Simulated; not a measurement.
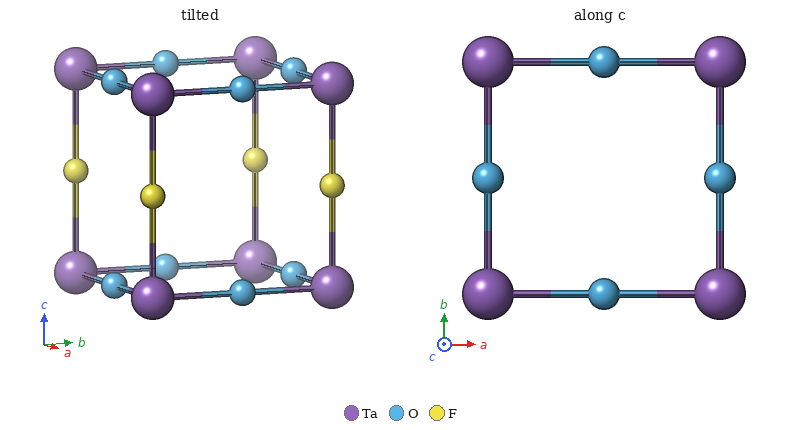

The crystal in a ball-and-stick representation, seen slightly off an axis and along the c axis. Atoms at the boundary of the conventional unit cell (the box) are drawn once for each face, edge or corner they touch.

TaO$_{2}$F, space group P4/mmm (No. 123), a = 3.855 Å, b = 3.855 Å, c = 4.065 Å, α = 90.00°, β = 90.00°, γ = 90.00°. The cell started as a structure listed in the Materials Project. Earlier steps of the study may have refined or changed the cell and positions. An electronic-structure calculation with the program was run on it.

This one geometry was computed with an electronic-structure code (DFT, plane waves, PAW) at six levels of theory: dielectric-dependent PBE0 (fraction 1/eps_inf of PBE), r2SCAN, HSE06, r2SCANh, LC-wPBE and LDA. It was relaxed beforehand with r2SCAN.

Which level gives the highest pressure at this volume, and what does that say about its equilibrium volume?

Highest: dielectric-dependent PBE0 (fraction 1/eps_inf of PBE) (-0.1 GPa) and r2SCAN (0.0 GPa), which points to the largest equilibrium volume. Lowest, with the smallest volume: LDA (-4.0 GPa). Levels within 0.5 GPa of each other can't be told apart.

How does the band gap change with the level of theory?

LDA: a gap of 1.46 eV, indirect; r2SCAN: a gap of 2.02 eV, indirect; r2SCANh: a gap of 2.82 eV, indirect; HSE06: a gap of 3.05 eV, indirect; dielectric-dependent PBE0 (fraction 1/eps_inf of PBE): a gap of 3.53 eV, indirect; LC-wPBE: a gap of 8.51 eV, indirect.

Collect the results in a table.

| level | cutoff (eV) | k-mesh of the run's cell | gap (eV) | pressure (GPa) |
| --- | --- | --- | --- | --- |
| dielectric-dependent PBE0 (fraction 1/eps_inf of PBE) | 420 | 4×4×4 | 3.53 | -0.1 |
| r2SCAN | 500 | 6×6×6 | 2.02 | 0.0 |
| HSE06 | 420 | 4×4×4 | 3.05 | -0.7 |
| r2SCANh | 500 | 4×4×4 | 2.82 | -1.4 |
| LC-wPBE | 420 | 4×4×4 | 8.51 | -2.0 |
| LDA | 420 | 6×6×6 | 1.46 | -4.0 |

Gaps are taken on the k-mesh, the band path or extra points of each run.

Run times: 6 timed runs behind this (inputs of 4 atoms) needed 1.1 to 31 s of wall time each (median 17 s), on 2 threads of Intel Xeon 6975P-C (Granite Rapids). Of these: LDA single point, 1.1 s; r2SCAN single point, 2.3 s; LC-wPBE single point, 15 s; HSE06 single point, 19 s; r2SCANh single point, 27 s. Launch command: `dft run input.yaml --threads 2 --pin off --max-ram 2211MiB --backend cpu --events-out ev --progress --plain --runs-dir out`. Each time covers all that its run computed. The hosts were shared, so the times are rough. The program was a development build.
